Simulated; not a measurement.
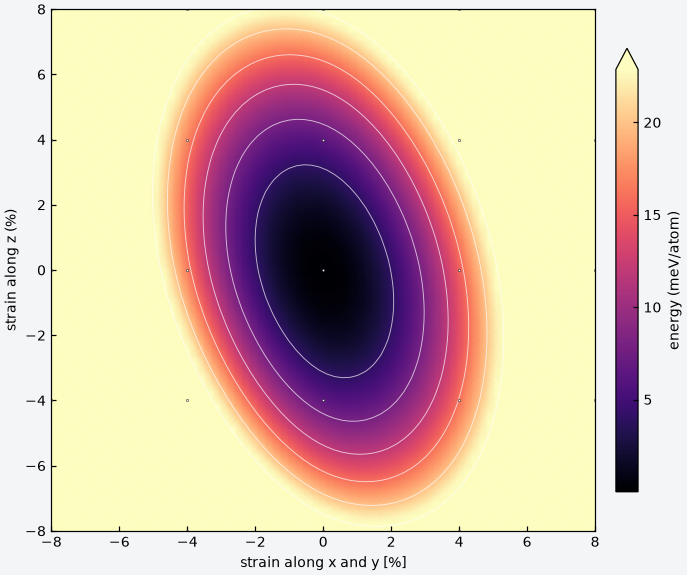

Li2S (Fm-3m, No. 225; 3 atoms in the cell). 
- The cell is strained homogeneously, by one strain along x and y and another along z, with fractional coordinates fixed (x, y and z along the cube axes).
- First axis: strain along x and y. Second axis: strain along z.
- The scan uses a 5 × 5 grid.
- Points are written as (first, second).
- Energies are in meV/atom, from the lowest grid point.
- The reference cell is the one listed in the database, not relaxed at this level.
- All numbers below come from an electronic-structure code, DFT PBE, scalar-relativistic, plane waves, PAW. Settings: cutoff 420 eV, k-mesh 8×8×8, gaussian smearing 0.05 eV, no spin polarisation.

The picture shows a smooth colour map with a few white contour lines, dots at the grid points, one colour for all values above the top of the scale. Between grid points the surface is interpolated.

Question: Estimate the clamped-ion elastic constants that this map fixes.

Answer: With the cell volume of 46.5 Å³, the curvatures of the interpolated surface at its minimum give C₁₁ + C₂₂ + 2C₁₂ ≈ 210 GPa, C₃₃ ≈ 84 GPa and C₁₃ + C₂₃ ≈ 38 GPa (clamped ions, Cartesian axes of the cell). A stretch of 1 % along z with free sides (kept equal in x and y) would change the in-plane lengths by about −0.18 %.
